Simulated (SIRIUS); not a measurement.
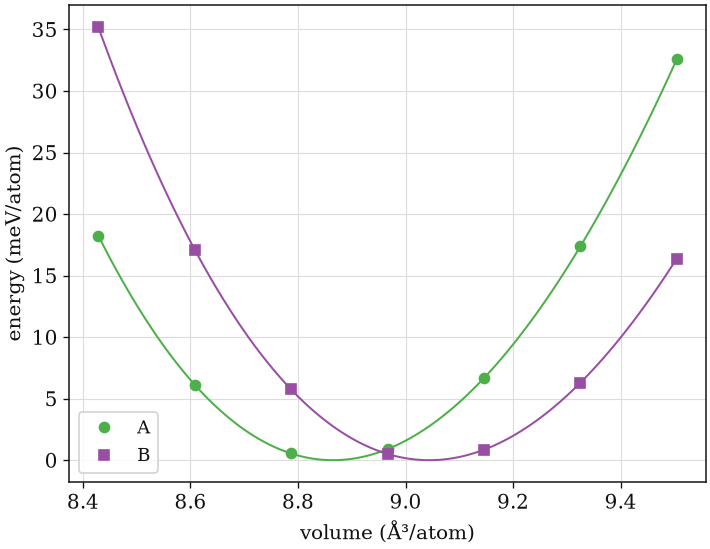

The figure compares two calculations of the energy against volume, each curve from its own zero. The first is for BN, space group P6_3/mmc (No. 194).

The cell holds 4 atoms.

Calculation (SIRIUS 7.12.0): all-electron LAPW DFT, no spin polarisation; energies at scaled volumes of the given cell, shape and fractions fixed, counted from the fit's minimum, third-order Birch-Murnaghan fit. Level: PBEsol.

```
         setting                                                             value
          k mesh                                                           12×12×4
     occupations                                                       Fermi–Dirac
  smearing width                                                           0.05 eV
      potentials                                              all electron FP LAPW
program settings  basis apw+lo standard, gk cutoff 5.6 1/bohr, pw cutoff 29 1/bohr
```

In the second, the level changes from PBEsol to LDA.

Which of A and B is the second calculation, and what did the change do?

Answer. A. The equilibrium volume falls from 9.04 to 8.87 Å³/atom (−1.9 %) and the bulk modulus rises from 242 to 252 GPa (+4.1 %).

For both, limits of the calculation: the atomic fractions, and in a volume scan the shape, are frozen while scaling, which makes layered, chain and framework solids too stiff.

V0 and the bulk modulus come from third-order Birch–Murnaghan fits.

Wall time of the runs with 4 atoms in the input: PBEsol equation of state, 26 min on 2 threads of Arm Neoverse V1; LDA equation of state, 47 min on 2 threads of Intel Xeon at 2.5 GHz (Skylake/Cascade Lake). This isn't a like-for-like benchmark. The hosts were shared with other jobs.
